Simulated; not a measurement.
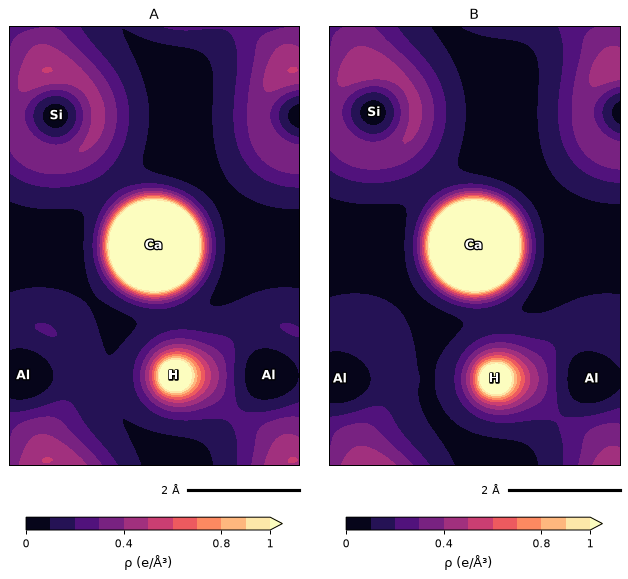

CaAlSiH. The valence electron density of two cells that differ in size, on the (110) plane of each (indices in the axes of the calculation cell), at one length scale and on one colour scale; one has 15.7 and the other 17.0 Å³ an atom.

These are results of DFT LDA, scalar-relativistic, plane waves, PAW, not measurements.

Which is the denser cell? Describe the effect of the change.

Answer. Panel A is the smaller cell, by 7 % in volume. From the larger cell to the smaller, Ca–Si goes from 3.01 to 2.93 Å, and the density at its midpoint from 0.15 to 0.17 e/Å³; Ca–H goes from 2.43 to 2.37 Å, and the density at its midpoint from 0.15 to 0.18 e/Å³; Al–H goes from 1.75 to 1.71 Å; the pressure goes from −3.1 to 2.2 GPa.

Time and hardware: of two timed runs behind this (LDA single point; inputs of 4 atoms), the shorter took 5.8 s of wall time and the longer 5.9 s, on one thread of Intel Xeon 6975P-C (Granite Rapids). The hosts were shared, and the program was a development build.
